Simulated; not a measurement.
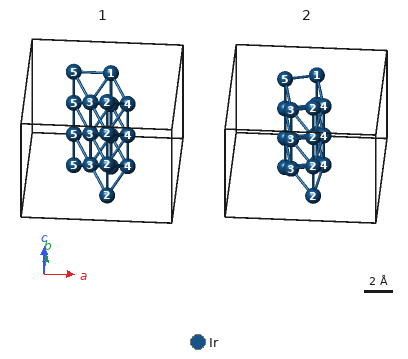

Two geometries of a wire of composition Ir, drawn at one scale. One is the start of a relaxation, the other its converged end. A ball-and-stick model of the 3 repeat of the cell, with the vacuum cut short, seen from a free direction.

Computed with DFT PBE, scalar-relativistic, plane waves, PAW. Settings: plane-wave cutoff 420 eV; k-point mesh 1 × 1 × 20; occupations gaussian; smearing width 0.05 eV; no spin polarisation; cell relaxed at fixed a, b, alpha, beta, gamma; force threshold 0.02 eV/Å; at most 45 steps.

### Which of the two is the end point?

Structure 2 is the relaxed one. Case: wire along [1 1 0], 5 atoms a period. The energy falls by 1.799 eV per cell of the calculation in 8 accepted moves (11 points after the start). Largest force component: 2.5 eV/Å at the start, 0.017 eV/Å at the end. The line search rejected the trial steps at points 5, 8 of the run, counted from 0. The SCF was repeated once at an unchanged geometry on a basis and grid sized afresh for the cell, which shifted the energy by 3.3 meV per cell of the calculation at most. Ir4 moves most relative to the centre of the atoms: 0.66 Å. Along the periodic axis the drawn cell goes c 8.211 → 7.738 Å (−5.8 %). Near-neighbour distances that change, for instance: Ir1–Ir3 2.737 → 3.527 Å, Ir1–Ir5 2.737 → 2.388 Å, Ir3–Ir4 2.737 → 2.438 Å, Ir1–Ir4 2.737 → 2.570 Å. Among the angles between lasting bonds that change: Ir1–Ir5–Ir3 60.0° → 90.6°, Ir4–Ir1–Ir5 120.0° → 90.5°, Ir3–Ir2–Ir4 90.0° → 84.3°.

Limits of the set-up: the k-point mesh may be coarse for a cell with partly filled bands.

The PBE cell relaxation behind this (5 atoms in its input) took 2.2 min of wall time on 4 threads of Arm Neoverse V1, with a peak memory of 0.93 GiB. Command: `dft run input.yaml --threads 4 --pin off --max-ram 11264MiB --backend cpu --events-out ev --progress --plain --runs-dir out`. The host was shared, and the program was a development build.
